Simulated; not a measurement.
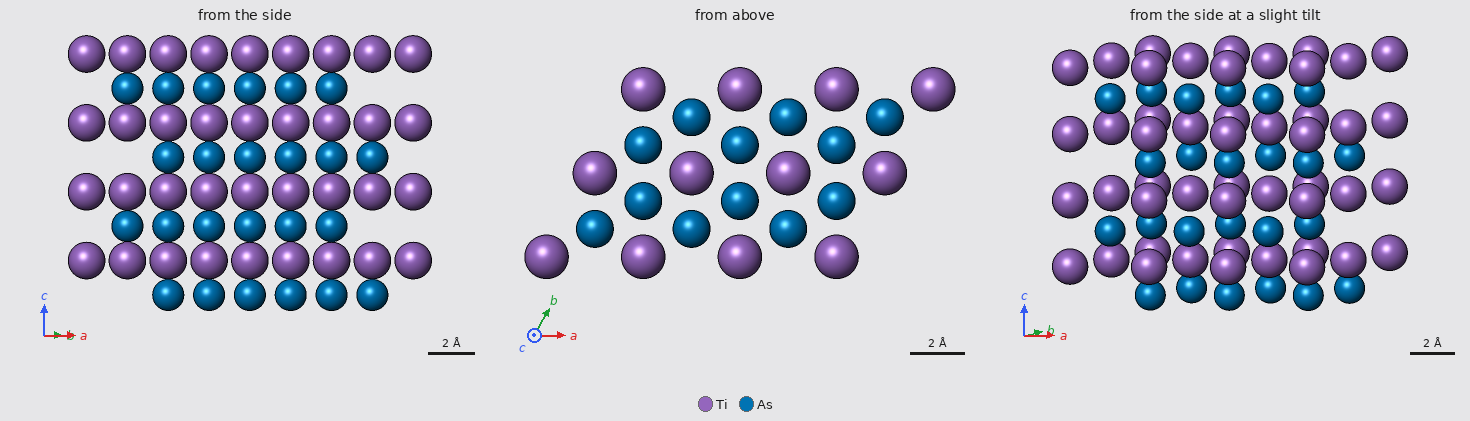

A spheres-only picture of a periodic slab, seen from the side, from above and from the side at a slight tilt. The surface normal points up in side views; the vacuum is left out. 3×2 cells are drawn in the plane, with atoms at the edges repeated.

The cell holds 4 Ti, 4 As.

> What is exposed at the top and at the bottom?

The top face ends in Ti, the bottom face in As. The faces differ, so the slab can carry a dipole.

> How far apart are the outermost atoms along the normal?

About 11 Å from the lowest to the highest atom.

> What layers make up the slab, from top to bottom?

Eight planes: Ti / As / Ti / As / Ti / As / Ti / As.

The structure comes from a structure listed in the Materials Project. The crystal was then opened or pressed together across a cut. It was the input of a calculation with the program.

At this level of theory the run's own cell isn't at rest (forces up to 1.6 eV/Å), so its distances can differ from those at equilibrium, the more so the softer the solid.

Run time: the PBEsol single point behind this (8 atoms in its input) needed 43 s on 2 threads of AMD EPYC 7B13 (Zen 3), with a peak memory of 1.1 GiB. The command was `dft run input.yaml --threads 2 --pin off --max-ram 5120MiB --backend cpu --events-out ev --progress --plain --runs-dir out`. The host was shared, and the program was a development build.
